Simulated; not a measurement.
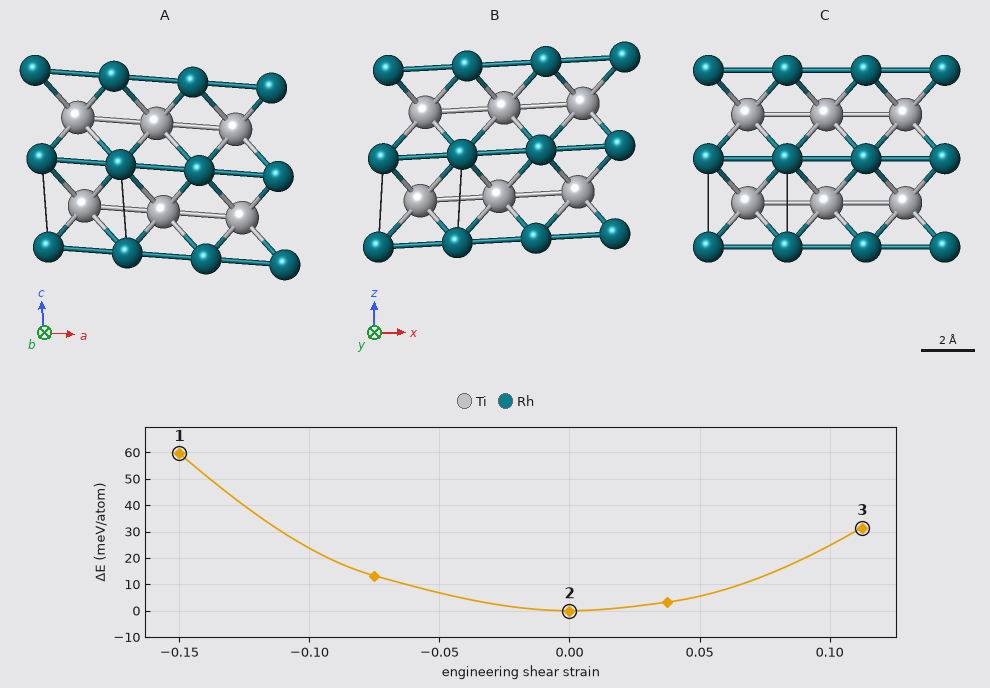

A crystal of TiRh (P4/mmm): the cell is strained in shear in the xz plane, with the atoms kept at their fractional coordinates. x, y and z are the Cartesian axes of the input. The frames are shuffled; the numbered points of the plot belong to them. Style: ball-and-stick. Shown: the cell of the calculation, repeated 3 × 2 × 2 with one cell outlined, along the b axis.

Computed with DFT r2SCAN, scalar-relativistic, plane waves, PAW. Set-up: plane-wave cutoff 500 eV; k-point mesh 16 × 16 × 14; occupations gaussian; smearing width 0.15 eV; no spin polarisation. Energies (free energies at the smearing named) are counted from the cell as listed in its source, which wasn't relaxed.

### Match the frames to the points.

Point 1 is frame A (the strain −0.15, 59.6 meV/atom); 2 is frame C (the strain 0.00, 0.0 meV/atom); 3 is frame B (the strain 0.1125, 31.5 meV/atom). The lowest computed point lies at the strain 0.00 (0.0 meV/atom). At the ends of the scan the energy is 59.6 meV/atom (−0.15) and 31.5 meV/atom (0.1125). The unrelaxed reference is under a pressure of −3.1 GPa. The distortion takes the space group from P4/mmm to P2/m. At the strain −0.15 the cell of the drawing goes a 2.988 → 2.996 Å, c 3.350 → 3.359 Å, β 90.0° → 98.6°.

Cost: 5 of the runs behind this (r2SCAN single point; inputs of 2 atoms) took 29 to 85 s of wall time each (median 83 s), on one thread of Arm Neoverse V1. Launch command: `dft run input.yaml --threads 1 --pin off --max-ram 2560MiB --backend cpu --events-out ev --progress --plain --runs-dir out`. The hosts were shared, and the program was a development build.
